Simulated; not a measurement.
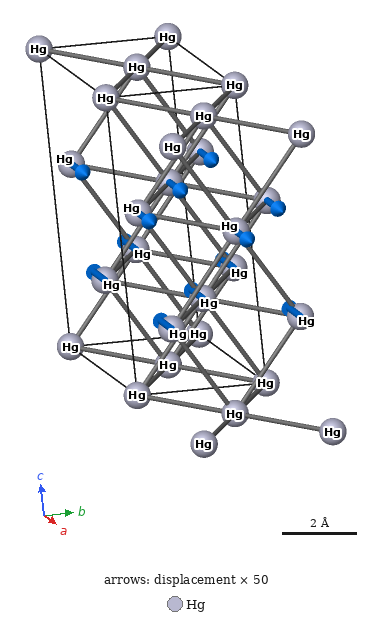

This is a relaxation of crystalline Hg (set up in C2/m). The starting structure is drawn; blue arrows show the displacements (the part carried along by the change of the cell is left out), 50 times their true length.

The picture is a ball-and-stick view of the conventional cell (2 times the calculation's cell), repeated 2 × 1 × 1 with one cell outlined, seen slightly off an axis. Lengths and directions refer to the drawn axes.

All numbers below come from DFT PBE+D3(BJ), scalar-relativistic, plane waves, PAW. Set-up: plane-wave cutoff 420 eV; k-point mesh 14 × 14 × 6; occupations gaussian; smearing width 0.1 eV; no spin polarisation; cell and atoms relaxed; force threshold 0.005 eV/Å; at most 80 steps.

### What happened in the run?

The largest moves relative to the cell, 0.025 Å, are those of Hg atoms. The drawn cell changes as follows: a 5.283 → 5.165 Å (−2.2 %), b 3.715 → 3.837 Å (+3.3 %), c 8.112 → 8.025 Å (−1.1 %), β 107.8° → 106.4°; the volume changes by +0.7 %. Among the contacts that change: Hg–Hg 3.175 → 3.206 Å, Hg–Hg 3.229 → 3.217 Å. The space group, which depends on the tolerance, stays C2/m (No. 12). Over 7 accepted moves (9 points after the start) the energy falls by 1.6 meV per atom. Largest force component: 0.00038 eV/Å at the start, 0.0006 eV/Å at the end. The pressure goes from 0.23 to −0.01 GPa. The line search rejected the trial step at point 6 of the run, counted from 0. The SCF was repeated once at an unchanged geometry on a basis and grid sized afresh for the cell, which shifted the energy by less than 0.05 meV per atom at most. The run took about 3 core-minutes on a shared host.

Hardware: 2 threads of Intel Xeon 6975P-C (Granite Rapids). The machine was shared, and the program was a development build.
